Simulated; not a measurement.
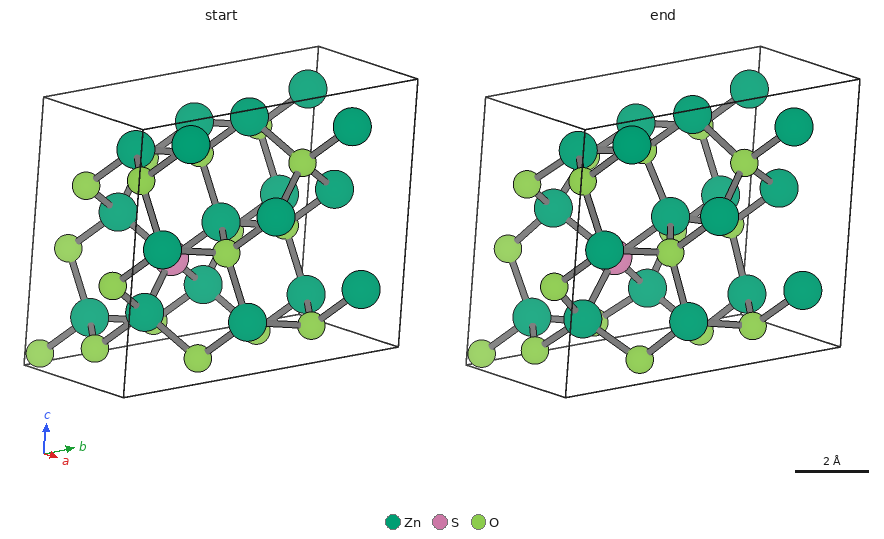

The structure of a defect cell of composition Zn₁₈SO₁₇ before (left) and after (right) a relaxation, at one scale.

A ball-and-stick model of the cell of the calculation (origin shifted), seen slightly off an axis.

The calculation used an electronic-structure code, DFT PBE, scalar-relativistic, plane waves, PAW. (plane-wave cutoff 420 eV; k-point mesh 2 × 2 × 2; occupations gaussian; smearing width 0.02 eV; mesh shifted by (0.5, 0.5, 0.5); no spin polarisation; atoms relaxed in a fixed cell; force threshold 0.03 eV/Å; at most 40 steps)

**Summarise the run.**

The largest move is that of a Zn atom, 0.30 Å along [1 1 1]. Largest moves by element: Zn 0.30 Å, O 0.10 Å, S 0.05 Å. The lattice vectors keep their values. Among the contacts that change: S–Zn 2.007 → 2.261 Å, S–Zn 1.999 → 2.242 Å, O–Zn 2.007 → 1.975 Å, O–Zn 2.007 → 2.024 Å. Among the angles between lasting bonds that change: Zn–O–Zn 108.7° → 102.0°, S–Zn–O 110.3° → 103.8°, Zn–O–Zn 110.3° → 103.9°. The energy falls by 1.767 eV per cell of the calculation in 4 geometry steps. The largest force component goes from 3.9 to 0.0083 eV/Å. Cost: 32 s on 8 threads of Arm Neoverse V1, with other jobs on the host, peak memory 1.2 GiB.

Limits of the set-up: the periodic images lie only 7.8 Å apart, so the values are limited by the cell's size.
